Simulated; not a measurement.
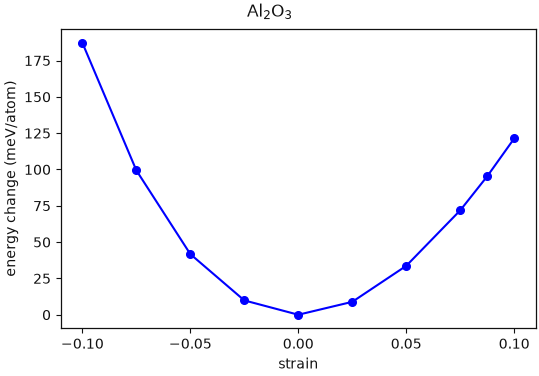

The figure shows the energy change against strain for Al₂O₃, space group P-6m2 (No. 187).

Starting cell:
```yaml
crystal:
  lattice:
    - [2.86231, 0.00000, 0.00000]
    - [-1.43115, 2.47883, 0.00000]
    - [0.00000, 0.00000, 9.31962]
  atoms:
    - { symbol: Al, position: [0.00000, 0.00000, 0.14876] }
    - { symbol: Al, position: [0.00000, 0.00000, 0.85124] }
    - { symbol: O, position: [0.33333, 0.66667, 0.22158] }
    - { symbol: O, position: [0.66667, 0.33333, 0.00000] }
    - { symbol: O, position: [0.33333, 0.66667, 0.77842] }
```

Method: homogeneous strain of a crystal along one Voigt pattern with engineering shear, fractional coordinates fixed, by plane-wave density functional theory with PAW datasets, free energies less that of the undisturbed cell; scalar-relativistic. Level: PBEsol, no spin polarisation.

- wave cutoff: 420 eV
- k mesh: 12×12×4
- occupations: Gaussian
- smearing width: 0.05 eV
- k shift: (0, 0, 0) (mesh steps)
- start: relaxed
- strain pattern: (0, 1, 0, 0, 0, 0) (xx yy zz yz xz xy with engineering shear)

Does the undistorted structure sit at the bottom of the curve?

Yes: the energy rises on both sides of the starting structure, which is therefore a minimum along this path.

Which elastic constant follows from the slope of the stress, and how large is it?

The slope of stress against strain at the start, which at zero pressure is the clamped-ion constant C22, is 362 GPa.

What does the calculation give for the second derivative of tensile stress?

−2430 GPa.

What does the calculation give for the tensile stress at start?

0.014 GPa.

Timing: 10 of the runs behind this (PBEsol single point; inputs of 5 atoms) needed 6.4 to 23 s of wall time each (median 14 s), on one thread of Intel Xeon Platinum 8259CL (Skylake/Cascade Lake). Launch command: `dft run input.yaml --threads 1 --pin off --max-ram 2560MiB --backend cpu --events-out ev --progress --plain --runs-dir out`. The hosts were shared with other jobs. The program was a development build.
